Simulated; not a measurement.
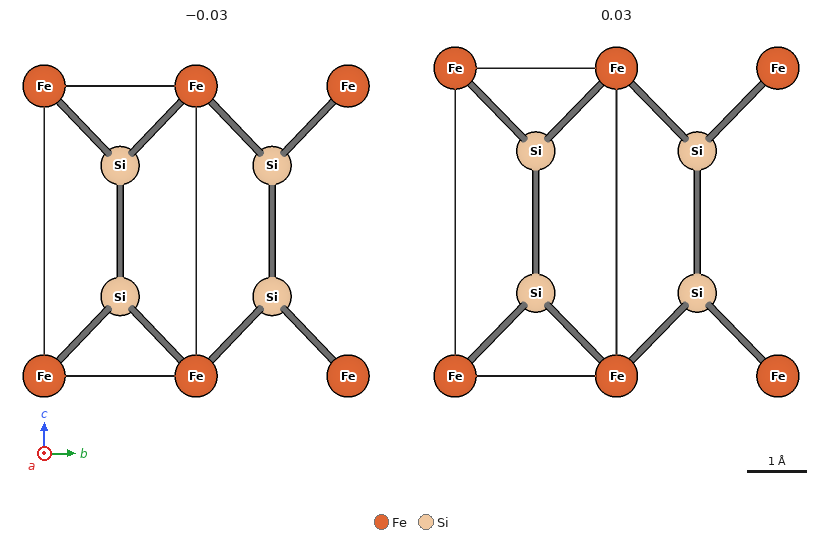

A crystal of FeSi2 (set up in P4/mmm), under equal strain along all axes (cell held, atoms relaxed), with energies (extrapolated to zero smearing) counted from the relaxed crystal, which is the row at zero. The picture shows the first and the last member. Style: ball-and-stick. Shown: the cell of the calculation, repeated 1 × 2 × 1 with one cell outlined, along the a axis.

Computed with an electronic-structure code: DFT PBEsol, scalar-relativistic, plane waves, PAW. Settings: plane-wave cutoff 420 eV; k-point mesh 16 × 16 × 8; occupations gaussian; smearing width 0.1 eV; no spin polarisation; atoms relaxed in a fixed cell; force threshold 0.008 eV/Å.

```tsv
strain	energy (meV/atom)	a (Å)	c (Å)
−0.03	68.15	2.596	4.953
−0.02	29.16	2.623	5.004
−0.01	?	?	?
0.0	0.00	2.676	5.106
0.01	6.69	2.703	5.157
0.02	25.68	2.730	5.208
0.03	55.45	2.757	5.260
```

Question: One row is withheld. What does the calculation give there?

Answer: A parabola through three neighbouring rows (−0.03, −0.02, 0.0) gives, with Lagrange weights, (−0.3333)(68.15) + (1.0000)(29.16) + (0.3333)(0.00) = 6.45 meV/atom. The calculation gives 6.99 meV/atom (a = 2.650 Å, c = 5.055 Å). The estimate is 0.54 meV/atom too low. From the first member to the last: Si–Si 2.239 → 2.428 Å, Fe–Fe 2.596 → 2.757 Å, Fe–Si 2.283 → 2.409 Å.

The whole series:

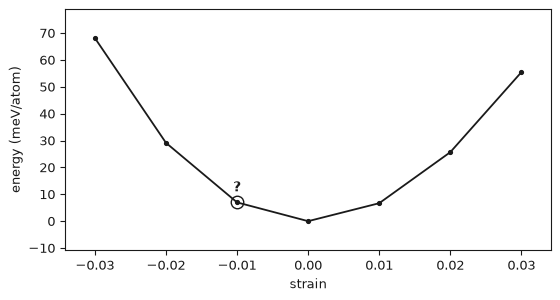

Wall times with 3 atoms in the input, where recorded: PBEsol single point, 7.7 s; PBEsol relaxation (6 runs), 20 to 21 s each. They ran on one thread (processor not recorded). This isn't a like-for-like benchmark. The program was a development build.
